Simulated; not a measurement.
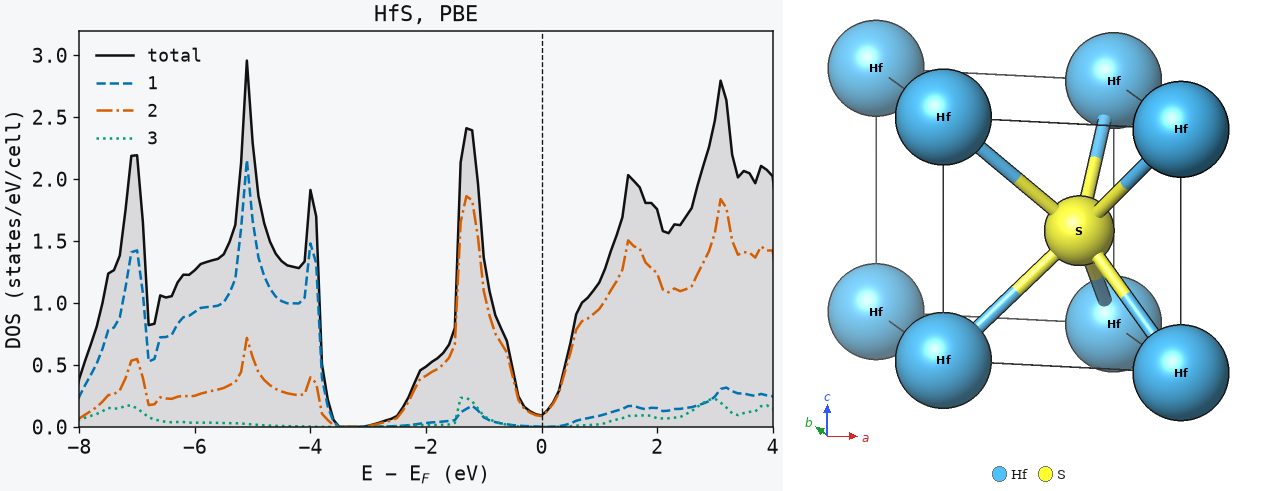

Density of states, beside the structure. Energies are counted from the Fermi level. The partial curves are projected on Löwdin-orthogonalised atomic shells.

Structure: HfS, space group P-6m2, 2 atoms in the cell; a = 3.40 Å, b = 3.40 Å, c = 3.45 Å, α = 90.00°, β = 90.00°, γ = 120.00°.

Level of theory: DFT PBE, scalar-relativistic, plane waves, PAW, no spin polarisation, 18×18×16 k mesh, 420 eV cutoff.

The numbered curves are projections. Which is which? The candidates: Hf 5d, Hf 6s, S 3p.

Answer. 1 is S 3p; 2 is Hf 5d; 3 is Hf 6s.

What is the density of states at the Fermi level?

Answer. It is a metal. The density of states at the Fermi level isn't well fixed here: it changes fast, and within 0.3 eV it runs from 0.092 to 0.29 per eV and cell.

Spin-orbit coupling is left out, which matters for Hf.

The PBE single point behind this (2 atoms in its input) took 77 s (wall time) on one thread of Arm Neoverse V1, with a peak memory of 0.54 GiB. The host was shared, and the program was a development build.
